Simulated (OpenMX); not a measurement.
The OpenMX input:

```
System.CurrrentDirectory             ./
System.Name                          Ge
DATA.PATH                            ./DFT_DATA13
level.of.stdout                      1
level.of.fileout                     0
Species.Number                       1
<Definition.of.Atomic.Species
  Ge  Ge7.0-s3p2d2           Ge_CA13
Definition.of.Atomic.Species>

Atoms.Number                         2
Atoms.SpeciesAndCoordinates.Unit     FRAC
<Atoms.SpeciesAndCoordinates
    1  Ge    0.5000000000    0.5000000000    0.0000000000   2.000  2.000
    2  Ge    0.2500000000    0.7500000000    0.5000000000   2.000  2.000
Atoms.SpeciesAndCoordinates>

Atoms.UnitVectors.Unit               Ang
<Atoms.UnitVectors
    -2.5744897190    2.5744897190    1.3974126432
     2.5744897190   -2.5744897190    1.3974126432
     2.5744897190    2.5744897190   -1.3974126432
Atoms.UnitVectors>

scf.XcType                           LDA
scf.SpinPolarization                 off
scf.ElectronicTemperature            580.226
scf.energycutoff                     300.0
scf.maxIter                          100
scf.EigenvalueSolver                 band
scf.Kgrid                            11 11 11
scf.Mixing.Type                      rmm-diisk
scf.Init.Mixing.Weight               0.05
scf.Min.Mixing.Weight                0.001
scf.Max.Mixing.Weight                0.3
scf.Mixing.History                   25
scf.Mixing.StartPulay                8
scf.criterion                        1.0e-8
scf.stress.tensor                    on
MD.Type                              nomd
Band.dispersion                      on
Band.Nkpath                          9
<Band.kpath
   12   0.000000  0.000000  0.000000    0.000000  0.000000  0.500000  G X
   12   0.000000  0.000000  0.500000   -0.500000  0.500000  0.500000  X M
   17  -0.500000  0.500000  0.500000    0.000000  0.000000  0.000000  M G
   20   0.000000  0.000000  0.000000    0.323656  0.323656 -0.323656  G Z
   13   0.323656  0.323656 -0.323656    0.250000  0.250000  0.250000  Z P
    9   0.250000  0.250000  0.250000    0.000000  0.500000  0.000000  P N
   10   0.000000  0.500000  0.000000   -0.323656  0.676344  0.323656  N Z1
   11  -0.323656  0.676344  0.323656   -0.500000  0.500000  0.500000  Z1 M
   16   0.000000  0.000000  0.500000    0.250000  0.250000  0.250000  X P
Band.kpath>
```

System: Ge, space group I4_1/amd, 2 atoms in the primitive cell.

Level of theory: LDA, OpenMX 2013 LDA set, Ge7.0-s3p2d2, grid cutoff 300 Ry, no spin polarisation, no spin-orbit coupling, 11×11×11 k mesh, Fermi-Dirac smearing of 0.05 eV; code OpenMX.

Predict the main features of the band structure. The path is Γ–X–M–Γ–Z–P–N–Z1–M|X–P.

A metal: 4 bands cross the Fermi level along this path. Bands cross the Fermi level on Γ–X, X–M, M–Γ, Γ–Z, Z–P, P–N, Z1–M and X–P, and not on N–Z1. At N the nearest levels lie 1.33 eV below and 2.67 eV above the Fermi level.

The basis of atomic orbitals isn't converged, which shifts gaps and empty levels. This isn't the form of Ge at room conditions, which is diamond. Bands are joined in order of energy, so crossings between the computed points show as kinks or gaps. In reduced coordinates of the cell that was run, X is (0, 0, 0.5), M is (−0.5, 0.5, 0.5), Z is (0.324, 0.324, −0.324), P is (0.25, 0.25, 0.25), N is (0, 0.5, 0) and Z1 is (−0.324, 0.676, 0.324).

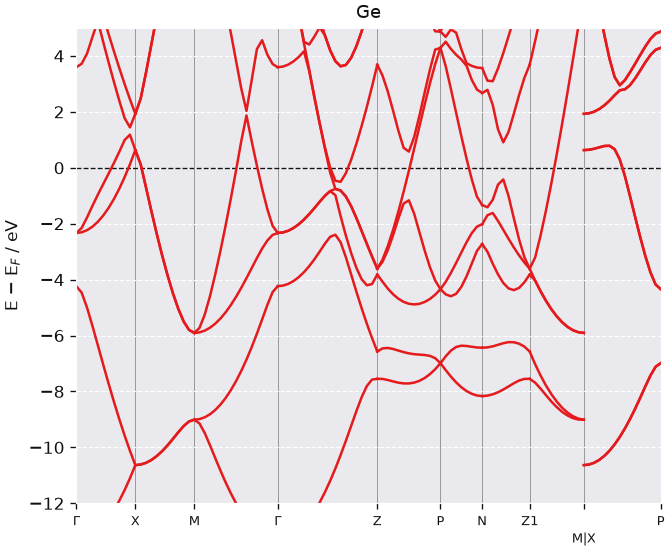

Band structure. Energies are counted from the Fermi level.

Timing: the LDA band structure behind this (2 atoms in its input) took 97 s of wall time on one thread of Intel Xeon 6975P-C (Granite Rapids). The command was `openmx Ge.dat -nt 1 > Ge.std`. The host was shared with other jobs, which can slow a run.
